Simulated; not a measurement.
**Geometry relaxation of Al₂Ru**

Al₂Ru (3 atoms in the cell), computed with DFT PBEsol, scalar-relativistic, plane waves, PAW, no spin polarisation.

The structure derives from a Materials Project entry. It belongs to a series of runs on one base structure; here: volume × 0.97, shape and atoms relaxed. Figures and captions count atoms from 1; the log counts them from 0 in places.

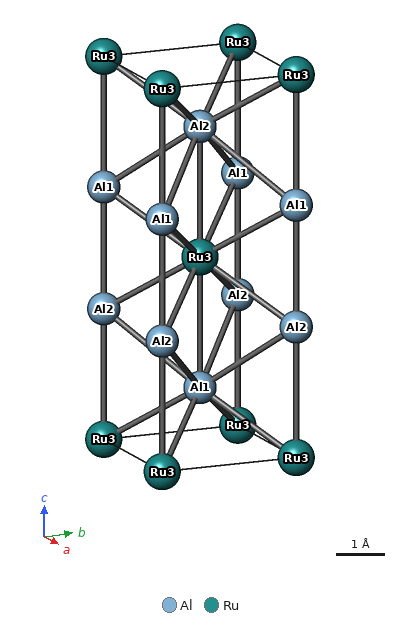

Figure 1. The starting structure (ball-and-stick view of the cell 2 times as large as that of the calculation, set on its symmetry axes, seen slightly off an axis; atoms are numbered from 1 in the order of the input).

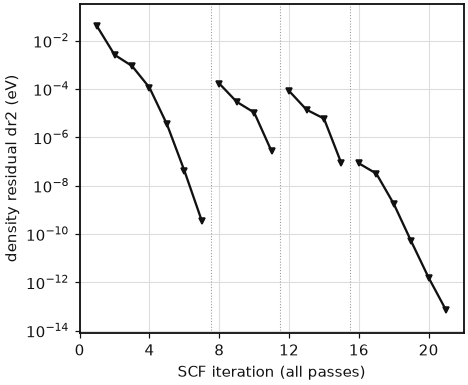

Figure 2. Convergence of the self-consistent field: density residual dr2 against the SCF iteration. The dotted lines part the SCF passes of the relaxation: geometry steps, rejected trials and re-solves on a re-selected basis. The passes take 7, 4, 4 and 6 iterations.

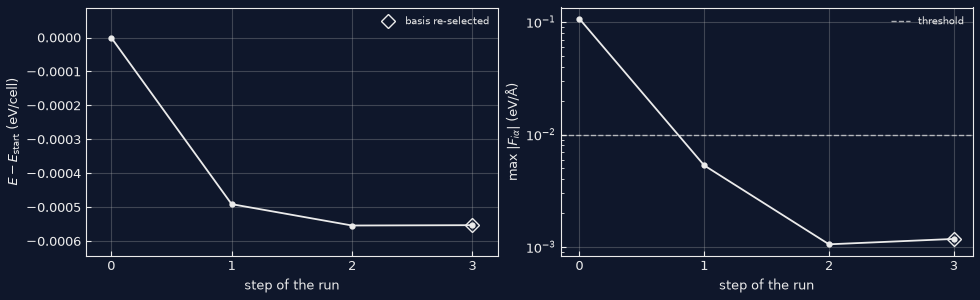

Figure 3. Progress of the relaxation, step by step (the first geometry is step 0 here and step 1 in the log). The largest moves relative to the cell, 0.006 Å, are those of Al1 and Al2. Ru stays in place. Among the contacts that change: Al1–Ru3 2.843 → 2.834 Å, Al1–Al2 2.653 → 2.661 Å. The space group stays I4/mmm (No. 139). After 2 geometry steps the energy has fallen by 0.6 meV per cell of the calculation. Largest force component: 0.11 eV/Å at the start, 0.0012 eV/Å at the end. Pressure: 5.95 GPa at the start and 5.80 GPa at the end. A last SCF at the same geometry on a re-selected plane-wave basis shifts the energy by +0.0 meV per cell of the calculation. (Atoms are counted from 1 in the order of the input.)

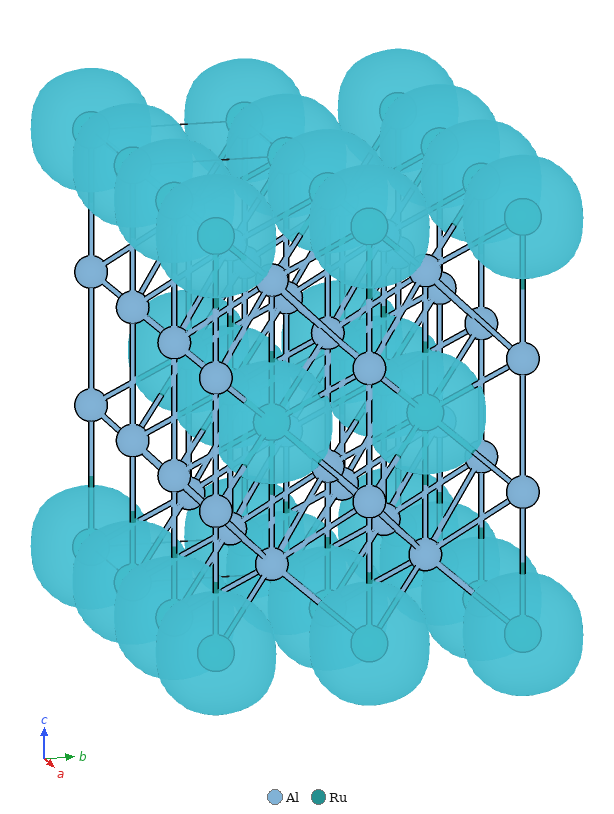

Figure 4. Isosurface of the valence electron density at 0.4 e/Å³ (cyan), seen slightly off an axis. Sticks mark near contacts. The outline is the cell set on symmetry axes. At this value the density breaks into separate islands; it holds about 65 % of the electrons treated as valence (semicore included). It is pinched off along the Al–Ru (2.56 Å), Al–Al (2.65 Å) and Al–Ru (2.83 Å) contacts. On the grid the lowest density along these lines, outside the cores, is 0.29 e/Å³ (Al–Ru, 2.56 Å), 0.23 e/Å³ (Al–Al, 2.65 Å) and 0.28 e/Å³ (Al–Ru, 2.83 Å). The fields are those of the smooth PAW valence density.

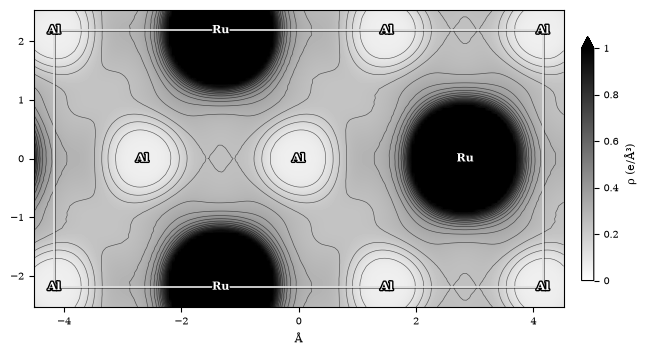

Figure 5. Valence pseudo-density on the (11̄0) plane of the conventional cell. Al–Ru (2.56 Å): ρ is about 0.39 e/Å³ halfway. Al–Al (2.65 Å): ρ at the midpoint is about 0.23 e/Å³. Al–Ru (2.83 Å): ρ at the midpoint is about 0.31 e/Å³. Away from the nuclei the density in this plane falls to 0.22 e/Å³ at its lowest.

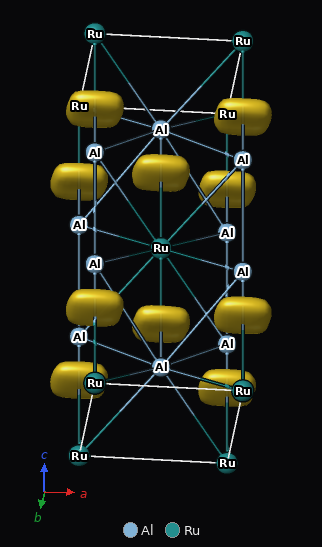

Figure 6. Isosurface of the electron localisation function at 0.65 (yellow), seen at an oblique angle. Only the valence region is drawn (cores and ρ < 0.01 e/Å³ removed). Sticks mark near contacts. The outline is the cell set on symmetry axes. Along the contacts the grid gives the following. Al–Ru (2.56 Å): the ELF is about 0.40 at the midpoint (no shared electron pair). Al–Al (2.65 Å): the ELF is about 0.55 at the midpoint; no localised pair between them.

These pictures come from the run below.

**Input file**
```yaml
crystal:
  lattice:
    - [-1.5449133706, 1.5449133706, 4.1690082369]
    - [1.5449133706, -1.5449133706, 4.1690082369]
    - [1.5449133706, 1.5449133706, -4.1690082369]
  atoms:
    - { symbol: Al, position: [0.6590760825, 0.6590760825, 0.0] }
    - { symbol: Al, position: [0.3409239175, 0.3409239175, 0.0] }
    - { symbol: Ru, position: [0.0, 0.0, 0.0] }
basis:
  ecutwfc: 420
kpoints:
  mp_grid: { grid: [18, 18, 18] }
hamiltonian:
  xc: pbesol
scf:
  occupations: { method: gaussian, width: 0.1 }
output:
  forces: true
  stress: true
  eigenvalues: true
  write_density: true
  write_potential: true
  elf: true
  volumetric_format: npy
relax:
  adjacent_minimum: "off"
  f_tol: 0.01
  max_steps: 30
  cell: { stress_tol: 0.1, fix: [volume] }
```

Run as:
```bash
dft run input.yaml --threads 1 --pin off --max-ram 2560MiB --backend cpu --events-out ev --progress --plain --runs-dir out
```

**Output**
```
Engine: dft, x86_64-unknown-linux-gnu
Pseudopotentials: kind: paw
Pseudopotential: Al, paw, valence charge 3, recommended cutoff 420 eV (normal), Al.paw
Pseudopotential: Ru, paw, valence charge 16, recommended cutoff 420 eV (normal), Ru.paw
Functional definition: PBEsol
  exchange = pbesol_x
  correlation = pbesol_c
Crystal: 3 atoms, lattice volume = 39.802 Å³
Basis set: ecut = 420 eV, 785 PW (Γ), exchange–correlation on 64×64×64 points (8 copies of the dense FFT grid, shifted against one another)
Bands: 15, of which v1, the nominal top of the filled ones, is band 11 counted from 1 (10 counted from 0)
Symmetry: 16 space group operations
Space group: I4/mmm (ITA 139), of the structure as read, at distance tolerance 3.4e-5 Å
k-points: 480 of 5832
Non-local potential: Al, projectors of the file, l = 0: 2, l = 1: 2, l = 2: 1
Non-local potential: Ru, projectors of the file, l = 0: 3, l = 1: 2, l = 2: 2, l = 3: 1
PAW form: soft (Blöchl's): semilocal exchange-correlation on the pseudo side does not see the compensation charge
PAW frozen core: Al, regenerated for the run's functional, and the local potential with it (the file was generated under x = pbe(κ = 0.804, μ = 0.2195149727645171), c = pbe(β = 0.06672455060314922))
PAW frozen core: Ru, regenerated for the run's functional, and the local potential with it (the file was generated under x = pbe(κ = 0.804, μ = 0.2195149727645171), c = pbe(β = 0.06672455060314922))
PAW one-centre angular grid: Al, 110 points (default); XC on 64 Gauss nodes
PAW one-centre angular grid: Ru, 590 points (default); XC on 64 Gauss nodes
Initial density: superposition of atomic densities (neutral atoms: chi_scale 0, normalization atom), corrected by the library's trained network
Initial wavefunctions: pseudopotential atomic-orbital guess
Functional: x = pbesol(κ = 0.804, μ = 0.12345679012345678), c = pbesol(β = 0.046)
SCF iter   1: F=—  HF=-6867.558622 eV  |F-HF|=—  |Δ(HF+E_count)|=         —  Δρ=8.88e-3  dr2=3.90e-2  ethr=1.77e-3  ⟨swp⟩=5.2  Hψ=39250  notcnv=0
preconditioner: auto → Kerker (q_TF=auto, 2.472 Å⁻¹)  [metal: Δε(μ)=0.077 eV  Ē_g=7.533 eV  σ=0.100 eV  W_gap=0.40  n_scr=10 (ndim 8)  ℏωp=22.0 eV  f_vac=0.000  D(μ)=0.12/eV (n_scr^D=0)]
SCF iter   2: F=—  HF=-6867.551674 eV  |F-HF|=—  |Δ(HF+E_count)|=   6.95e-3  Δρ=2.77e-3  dr2=2.59e-3  ethr=1.77e-4  ⟨swp⟩=2.2  Hψ=13299  notcnv=0
SCF iter   3: F=—  HF=-6867.551254 eV  |F-HF|=—  |Δ(HF+E_count)|=   4.20e-4  Δρ=1.57e-3  dr2=8.97e-4  ethr=1.18e-5  ⟨swp⟩=1.5  Hψ=7927  notcnv=0
SCF iter   4: F=—  HF=-6867.551022 eV  |F-HF|=—  |Δ(HF+E_count)|=   2.32e-4  Δρ=5.49e-4  dr2=1.14e-4  ethr=4.08e-6  ⟨swp⟩=1.2  Hψ=7808  notcnv=0
SCF iter   5: F=—  HF=-6867.550989 eV  |F-HF|=—  |Δ(HF+E_count)|=   3.26e-5  Δρ=9.07e-5  dr2=3.48e-6  ethr=5.17e-7  ⟨swp⟩=2.7  Hψ=11065  notcnv=0
SCF iter   6: F=—  HF=-6867.550990 eV  |F-HF|=—  |Δ(HF+E_count)|=   1.02e-6  Δρ=1.07e-5  dr2=4.17e-8  ethr=4.55e-10  ⟨swp⟩=6.1  Hψ=43903  notcnv=0
SCF iter   7: F=-6867.550990 eV  HF=-6867.550990 eV  |F-HF|=2.22e-10  |Δ(HF+E_count)|=   1.30e-8  Δρ=8.81e-7  dr2=3.45e-10  ethr=1.89e-10  ⟨swp⟩=5.0  Hψ=40283  notcnv=0
SCF 1 converged in 7 iterations: F = -6867.550990 eV  dr2 = 3.45e-10
  greatest PAW one-centre occupation: 0.999 electrons in one spin orbital (limit 2), on the Ru atom at site 2 (counted from 0), in its partial waves of l = 0
relax step   1: F+E_penalty+E_count = -6867.55099031 eV  Δ(F+E_penalty+E_count) = +0.000e0 eV  max|allowed force component| = 1.070e-1 eV/Å  Δτ_max = 0.0000 Å  P = +5.947 GPa  Ω = 39.802 Å³  fix = [volume]  reactions: volume +5.947 GPa  (7 SCF iters, dr2 threshold 1.00e-7 eV, accepted)
Initial density: handed on by an earlier stage of this run
Initial wavefunctions: those handed on with the density
iter 1 solved again at ethr=7.64e-7 eV; its pass at ethr=3.10e-3 eV (dr2=1.68e-4 eV) is discarded
SCF iter   1: F=—  HF=-6867.551516 eV  |F-HF|=—  |Δ(HF+E_count)|=         —  Δρ=4.68e-4  dr2=1.68e-4  ethr=7.64e-7  ⟨swp⟩=1.3  Hψ=36640  notcnv=0
preconditioner: auto → Kerker (q_TF=auto, 2.472 Å⁻¹)  [metal: Δε(μ)=0.020 eV  Ē_g=7.534 eV  σ=0.100 eV  W_gap=0.11  n_scr=10 (ndim 8)  ℏωp=22.0 eV  f_vac=0.000  D(μ)=0.22/eV (n_scr^D=0)]
SCF iter   2: F=—  HF=-6867.551491 eV  |F-HF|=—  |Δ(HF+E_count)|=   2.53e-5  Δρ=2.22e-4  dr2=2.94e-5  ethr=7.64e-7  ⟨swp⟩=1.2  Hψ=7478  notcnv=0
SCF iter   3: F=—  HF=-6867.551484 eV  |F-HF|=—  |Δ(HF+E_count)|=   6.84e-6  Δρ=9.76e-5  dr2=1.06e-5  ethr=1.34e-7  ⟨swp⟩=1.4  Hψ=8356  notcnv=0
SCF iter   4: F=-6867.551481 eV  HF=-6867.551481 eV  |F-HF|=1.90e-7  |Δ(HF+E_count)|=   3.20e-6  Δρ=2.47e-5  dr2=2.61e-7  ethr=1.36e-9  ⟨swp⟩=6.4  Hψ=44447  notcnv=0
SCF 2 converged in 4 iterations: F = -6867.551481 eV  dr2 = 2.61e-7
relax step   2: F+E_penalty+E_count = -6867.55148080 eV  Δ(F+E_penalty+E_count) = -4.905e-4 eV  max|allowed force component| = 5.321e-3 eV/Å  Δτ_max = 0.0049 Å  P = +5.805 GPa  Ω = 39.802 Å³  energy of the carried Pulay correction = +7.960e-17 eV  fix = [volume]  reactions: volume +5.805 GPa  (4 SCF iters, dr2 threshold 3.00e-7 eV, accepted)
iter 1 solved again at ethr=3.41e-7 eV; its pass at ethr=3.10e-3 eV (dr2=7.49e-5 eV) is discarded
SCF iter   1: F=—  HF=-6867.551564 eV  |F-HF|=—  |Δ(HF+E_count)|=         —  Δρ=3.26e-4  dr2=8.30e-5  ethr=3.41e-7  ⟨swp⟩=2.0  Hψ=41227  notcnv=0
preconditioner: auto → Kerker (q_TF=auto, 2.472 Å⁻¹)  [metal: Δε(μ)=0.023 eV  Ē_g=7.536 eV  σ=0.100 eV  W_gap=0.13  n_scr=10 (ndim 8)  ℏωp=22.0 eV  f_vac=0.000  D(μ)=0.23/eV (n_scr^D=0)]
SCF iter   2: F=—  HF=-6867.551550 eV  |F-HF|=—  |Δ(HF+E_count)|=   1.42e-5  Δρ=1.51e-4  dr2=1.39e-5  ethr=3.41e-7  ⟨swp⟩=2.5  Hψ=9467  notcnv=0
SCF iter   3: F=—  HF=-6867.551546 eV  |F-HF|=—  |Δ(HF+E_count)|=   3.47e-6  Δρ=7.52e-5  dr2=5.96e-6  ethr=6.30e-8  ⟨swp⟩=2.2  Hψ=11774  notcnv=0
SCF iter   4: F=-6867.551544 eV  HF=-6867.551544 eV  |F-HF|=5.45e-8  |Δ(HF+E_count)|=   1.96e-6  Δρ=1.62e-5  dr2=8.24e-8  ethr=9.08e-10  ⟨swp⟩=6.3  Hψ=43586  notcnv=0
SCF 3 converged in 4 iterations: F = -6867.551544 eV  dr2 = 8.24e-8
relax step   3: F+E_penalty+E_count = -6867.55154411 eV  Δ(F+E_penalty+E_count) = -6.331e-5 eV  max|allowed force component| = 1.058e-3 eV/Å  Δτ_max = 0.0007 Å  P = +5.801 GPa  Ω = 39.802 Å³  energy of the carried Pulay correction = +4.682e-18 eV  fix = [volume]  reactions: volume +5.801 GPa  (4 SCF iters, dr2 threshold 2.00e-7 eV, accepted)
Initial wavefunctions: pseudopotential atomic-orbital guess (no wavefunctions were taken with the density)
iter 1 solved again at ethr=6.25e-8 eV; its pass at ethr=3.10e-3 eV (dr2=1.37e-5 eV) is discarded
SCF iter   1: F=—  HF=-6867.551545 eV  |F-HF|=—  |Δ(HF+E_count)|=         —  Δρ=1.68e-5  dr2=8.35e-8  ethr=6.25e-8  ⟨swp⟩=3.0  Hψ=57993  notcnv=0
preconditioner: auto → Kerker (q_TF=auto, 2.472 Å⁻¹)  [metal: Δε(μ)=0.024 eV  Ē_g=7.537 eV  σ=0.100 eV  W_gap=0.13  n_scr=10 (ndim 8)  ℏωp=22.0 eV  f_vac=0.000  D(μ)=0.23/eV (n_scr^D=0)]
SCF iter   2: F=—  HF=-6867.551543 eV  |F-HF|=—  |Δ(HF+E_count)|=   1.35e-6  Δρ=8.68e-6  dr2=3.15e-8  ethr=3.79e-10  ⟨swp⟩=2.2  Hψ=11007  notcnv=0
SCF iter   3: F=—  HF=-6867.551543 eV  |F-HF|=—  |Δ(HF+E_count)|=   1.02e-8  Δρ=1.40e-6  dr2=1.75e-9  ethr=1.43e-10  ⟨swp⟩=2.1  Hψ=9662  notcnv=0
iter 4 did not close the SCF: its close was put off for the readings that it lacked (scf_convergence_deferred on its scf_iter line)
SCF iter   4: F=-6867.551543 eV  HF=-6867.551543 eV  |F-HF|=4.00e-11  |Δ(HF+E_count)|=  6.31e-10  Δρ=2.44e-7  dr2=4.93e-11  ethr=7.95e-12  ⟨swp⟩=2.1  Hψ=10260  notcnv=0
iter 5 did not close the SCF: its close was put off for the readings that it lacked (scf_convergence_deferred on its scf_iter line)
SCF iter   5: F=-6867.551543 eV  HF=-6867.551543 eV  |F-HF|=9.09e-13  |Δ(HF+E_count)|=  1.46e-11  Δρ=5.47e-8  dr2=1.53e-12  ethr=1.00e-12  ⟨swp⟩=1.1  Hψ=7229  notcnv=0
SCF iter   6: F=-6867.551543 eV  HF=-6867.551543 eV  |F-HF|=2.73e-12  |Δ(HF+E_count)|=  1.82e-12  Δρ=1.10e-8  dr2=6.88e-14  ethr=1.00e-12  ⟨swp⟩=3.2  Hψ=26988  notcnv=0
SCF 4 converged in 6 iterations: F = -6867.551543 eV  dr2 = 6.88e-14
relax step   4: F+E_penalty+E_count = -6867.55154320 eV  Δ(F+E_penalty+E_count) = +9.100e-7 eV  max|allowed force component| = 1.181e-3 eV/Å  Δτ_max = 0.0000 Å  P = +5.801 GPa  Ω = 39.802 Å³  fix = [volume]  reactions: volume +5.801 GPa  stress off target by 4.57e-2 GPa on what of the cell is left free  SCF on the basis re-selected at this cell (its energy is not comparable with the rows above)  (6 SCF iters)
basis re-selected at this cell: Δ(F+E_penalty+E_count) = +9.100e-7 eV, ΔP = -0.000 GPa vs the last step (what re-selecting the basis moved, of the pressure what is left beyond the Pulay correction that the steps carried, after the strain that the cell walked since its last selection, with what the two solves' SCF thresholds leave and, on support functions, any second-order correction that the steps lacked; it is no measure of the basis error at this ecutwfc). This SCF's stress stands 4.57e-2 GPa from its target on what of the cell is left free (relax.cell.stress_tol is 1.00e-1 GPa) and its largest allowed force component is 1.18e-3 eV/Å (relax.f_tol is 1.00e-2 eV/Å): within both
SCF converged after 6 iterations
Free energy (F): -6867.551543 eV
Harris-Foulkes:  -6867.551543 eV  (|F-HF|=2.73e-12)
Internal energy: -6867.550370 eV  (E = F + TS)
E sigma→0 (E₀):  -6867.550957 eV
Entropy (-TS):   -0.001173 eV (-0.391 meV/atom)
Fermi energy:    14.577066 eV
--- Per-component energies (eV) ---
  E_band       = -135.316832
  E_kinetic    = 568.927219
  E_local      = -2113.157436  (includes V_loc(G=0)·N_el)
  E_nonlocal   = 366.365474
  E_hartree    = 787.716253
  E_xc         = -272.071301
  E_vxc        = -301.903484  (∫ρ·V_xc dr)
  E_paw        = -4310.096894  (= ΣΔE_a)
  E_vpaw       = -230.980931  (= ΣTr[D̂ρ^β])
  E_aug_tail   = -0.000194  (compensation charges beyond the density's cutoff)
  E_ewald      = -1895.525065
  E_core_change = 0.291574  (= ΣΔE_core)
  E_smearing   = -0.001173  (= −TS)
  E_closure    = -0.000000  (closes the sum)
  Σ components = -6867.551543   (vs F -6867.551543, Δ=0.00e0)
--- Forces (eV/Å), atoms counted from 1 ---
  atom   1  Al     0.00000000    -0.00000000    -0.00118058
  atom   2  Al     0.00000000    -0.00000000     0.00118058
  atom   3  Ru    -0.00000000    -0.00000000     0.00000000
  max |Σ_I F_I| component: 6.94e-18 eV/Å
--- Stress (GPa, compression-positive) ---
        5.777703       0.000000       0.000000
        0.000000       5.777703      -0.000000
        0.000000       0.000000       5.846281
  P = ⅓ Tr σ = 5.8006 GPa (58.006 kbar)
--- Band table (eV; the first three rows and the last of 480) ---
  k-point 0: bands = ["-57.9744", "-28.0211", "-28.0211", "-27.9530", "3.4359", "8.9727", "10.5794", "12.4988", "12.4988", "12.6315", "13.5863", "17.1252", "19.1399", "20.7995", "20.7995"]
  k-point 1: bands = ["-57.9738", "-28.0254", "-28.0251", "-27.9521", "3.5399", "9.0636", "10.6270", "11.9864", "12.3544", "13.2182", "13.4481", "17.1009", "18.8020", "20.2741", "20.6275"]
  k-point 2: bands = ["-57.9721", "-28.0377", "-28.0365", "-27.9495", "3.8481", "9.3252", "10.7705", "11.5155", "11.9675", "13.0533", "13.8861", "17.0499", "18.2856", "19.3244", "20.2892"]
  k-point 479: bands = ["-57.9744", "-28.0212", "-28.0212", "-27.9559", "5.3250", "5.9848", "10.4065", "11.8282", "12.9593", "12.9593", "13.6145", "17.7644", "17.7644", "20.8668", "21.2639"]
--- Relaxed structure (3 steps of the walk, 3 accepted, 1 SCFs on fresh bases) ---
  F+E_penalty+E_count = -6867.55154320 eV   max|allowed force component| = 1.181e-3 eV/Å   (the final SCF, on the basis selected at the relaxed cell)
  cell:  # Å, volume = 39.8016 Å³
    - [-1.5457278464826119, 1.5457278464826119, 4.164615921555909]
    - [1.5457278464826119, -1.5457278464826119, 4.164615921555909]
    - [1.5457278464826119, 1.5457278464826119, -4.164615921555909]
  atoms:
    - { symbol: Al, position: [0.6597558455924447, 0.6597558455924447, -3.678073245843129e-35] }
    - { symbol: Al, position: [0.3402441544075554, 0.3402441544075554, -7.097519219095655e-36] }
    - { symbol: Ru, position: [-3.900935585432059e-20, -3.900935585432054e-20, 5.843561707805682e-36] }
```

**Trajectory as extended XYZ (Å, eV, eV/Å), 4 frames, from step=1 to step=4**
```
3
Lattice="-1.5449 1.5449 4.1690 1.5449 -1.5449 4.1690 1.5449 1.5449 -4.1690" Properties=species:S:1:pos:R:3:forces:R:3 step=1 energy=-6867.55099 pressure_GPa=5.95
Al    0.0000    0.0000    5.4954    0.0000   0.0000   0.1070
Al    0.0000    0.0000    2.8426    0.0000   0.0000  -0.1070
Ru    0.0000    0.0000    0.0000    0.0000   0.0000   0.0000
3
Lattice="-1.5445 1.5445 4.1710 1.5445 -1.5445 4.1710 1.5445 1.5445 -4.1710" Properties=species:S:1:pos:R:3:forces:R:3 step=2 energy=-6867.55148 pressure_GPa=5.80
Al    0.0000    0.0000    5.5030    0.0000   0.0000  -0.0053
Al    0.0000    0.0000    2.8391    0.0000   0.0000   0.0053
Ru    0.0000    0.0000    0.0000    0.0000   0.0000   0.0000
3
Lattice="-1.5457 1.5457 4.1646 1.5457 -1.5457 4.1646 1.5457 1.5457 -4.1646" Properties=species:S:1:pos:R:3:forces:R:3 step=3 energy=-6867.55154 pressure_GPa=5.80
Al    0.0000    0.0000    5.4953    0.0000   0.0000  -0.0011
Al    0.0000    0.0000    2.8340    0.0000   0.0000   0.0011
Ru    0.0000    0.0000    0.0000    0.0000   0.0000   0.0000
3
Lattice="-1.5457 1.5457 4.1646 1.5457 -1.5457 4.1646 1.5457 1.5457 -4.1646" Properties=species:S:1:pos:R:3:forces:R:3 step=4 energy=-6867.55154 pressure_GPa=5.80
Al    0.0000    0.0000    5.4953    0.0000   0.0000  -0.0012
Al    0.0000    0.0000    2.8340    0.0000   0.0000   0.0012
Ru    0.0000    0.0000    0.0000    0.0000   0.0000   0.0000
```

**Key numbers**

```tsv
quantity	value
outcome	converged
space group (tolerance 0.01 Å)	I4/mmm (139)
electrons treated	22
free energy	−6867.5515 eV
Fermi energy	14.577 eV
gap on the k-point mesh	none (metallic)
pressure	5.80 GPa
final volume	39.80 Å³
largest force (length of the vector) at the end	0.001 eV/Å
final cell	a = 4.703 Å, b = 4.703 Å, c = 4.703 Å, α = 141.63°, β = 141.63°, γ = 55.39°
hardware	1 thread of Intel Xeon (Granite Rapids), 192 GiB of memory available, shared host
wall time	38 s
peak memory	0.61 GiB
```

The cell is under a pressure of 5.8 GPa at this level, so it is not at its volume of zero pressure.
